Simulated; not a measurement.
Here is a crystal structure:

```cif
data_structure
_symmetry_space_group_name_H-M 'F m -3 m'
_symmetry_Int_Tables_number 225
_cell_length_a 4.0085
_cell_length_b 4.0085
_cell_length_c 4.0085
_cell_angle_alpha 90.000
_cell_angle_beta 90.000
_cell_angle_gamma 90.000
_cell_volume 64.41
loop_
_atom_site_label
_atom_site_type_symbol
_atom_site_symmetry_multiplicity
_atom_site_Wyckoff_symbol
_atom_site_fract_x
_atom_site_fract_y
_atom_site_fract_z
_atom_site_occupancy
Li1 Li 4 a 0.00000 0.00000 0.00000 1
H1 H 4 b 0.50000 0.00000 0.00000 1
```

Question: Characterise the structure given above.

Answer: The stoichiometry is LiH. The atoms follow space group Fm-3m (No. 225); the Bravais lattice is face-centred cubic. The structure type is rock salt (NaCl type). Counting shared atoms by their share gives 4 Li, 4 H, or 8 atoms. The polyhedra are LiH6 octahedra; they share corners and edges. Each Li has six H in an octahedral arrangement at 2.00 Å. H is coordinated by six Li in an octahedral arrangement at 2.00 Å. The bonds build a three-dimensional framework.

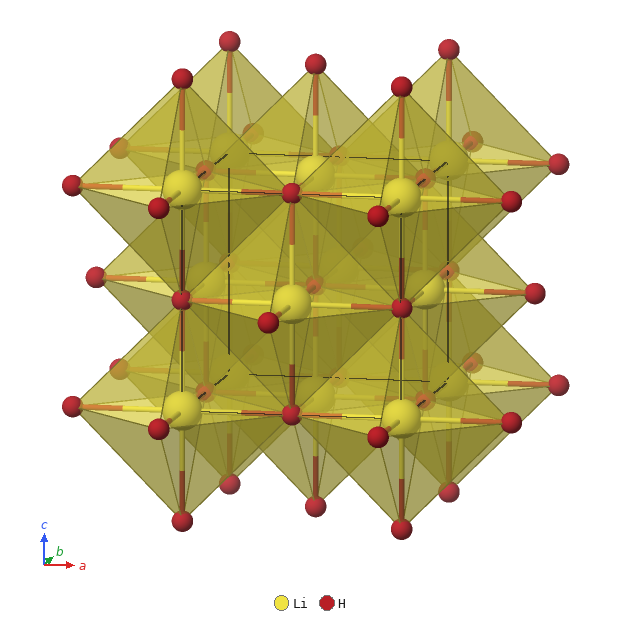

Polyhedral representation of a periodic structure, projected slightly off an axis. The box is the conventional unit cell; atoms on or close to its faces, edges and corners are drawn wherever they repeat. A few atoms beyond the faces are included. Colours: lithium yellow, hydrogen red.

Origin of the cell: a structure as deposited in the Crystallography Open Database, with elements exchanged, so it need not be a known form of the compound. The final geometry of a relaxation with DFT PBE, scalar-relativistic, plane waves, PAW is shown.

Run time: the PBE cell relaxation behind this (2 atoms in its input) took 4.8 s of wall time on one thread (processor not recorded). The program was a development build.
